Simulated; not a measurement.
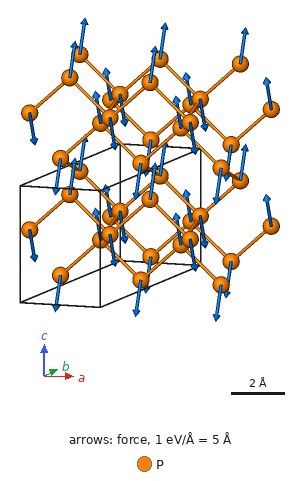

Starting geometry of solid P (set up in Cmce) with the computed forces as blue arrows. A ball-and-stick model of the conventional cell (2 times the calculation's cell), repeated 2 × 1 × 2 with one cell outlined, seen slightly off an axis. Lengths and directions refer to the drawn axes.

The run lets cell and atoms move.

Theory: Kohn-Sham DFT of a periodic cell, PBEsol, built-in PAW.

Input file:
```yaml
crystal:
  lattice:
    - [1.6477431241, -5.4650377251, 0.0]
    - [1.6477431241, 5.4650377251, 0.0]
    - [0.0, 0.0, 4.54363559]
  atoms:
    - { symbol: P, position: [0.90414313, 0.09585687, 0.58881517] }
    - { symbol: P, position: [0.09585687, 0.90414313, 0.41118483] }
    - { symbol: P, position: [0.59585687, 0.40414313, 0.08881517] }
    - { symbol: P, position: [0.40414313, 0.59585687, 0.91118483] }
hamiltonian:
  xc: pbesol
  pseudopotentials: { kind: paw }
kpoints:
  mp_grid: { grid: [8, 8, 6] }
scf:
  occupations: { method: fermi_dirac, width: 0.05 }
output:
  forces: true
  stress: true
  write_density: true
  write_potential: true
  elf: true
  volumetric_format: npy
relax:
  f_tol: 0.01
  max_steps: 40
  cell: { stress_tol: 0.05 }
```

Run as
```bash
dft run input.yaml --threads 2 --pin off --max-ram 5632MiB --backend cpu --events-out ev --progress --plain --runs-dir out
```

Question: Is this structure relaxed? If not, where do the atoms go?

Answer: It isn't relaxed: the largest force vector, on P atoms, is 0.30 eV/Å. The final displacements follow the starting forces only in part (cosine between the two patterns 0.85). The largest moves relative to the cell, 0.12 Å, are those of P atoms. The drawn cell changes as follows: a 3.295 → 3.316 Å (+0.6 %), b 10.930 → 10.272 Å (−6.0 %), c 4.544 → 4.198 Å (−7.6 %); the volume changes by −12.6 %. Some distances before and after: P–P 2.205 → 2.228 Å, P–P 2.246 → 2.251 Å. Among the angles between lasting bonds that change: P–P–P 103.8° → 100.4°. The space group stays Cmce (No. 64). After 5 accepted moves (7 points after the start) the energy has fallen by 21.1 meV per atom. Largest force component: 0.27 eV/Å at the start, 0.00083 eV/Å at the end. The pressure goes from −0.60 to −0.02 GPa. The line search rejected the trial step at point 3 of the run, counted from 0. The SCF was repeated once at an unchanged geometry on a basis and grid sized afresh for the cell, which shifted the energy by 0.2 meV per atom at most.

Cost: the PBEsol cell relaxation behind this (4 atoms in its input) took 51 s of wall time on 2 threads of Intel Xeon at 2.5 GHz (Skylake/Cascade Lake), with a peak memory of 0.44 GiB. The host was shared with other jobs. The program was a development build.
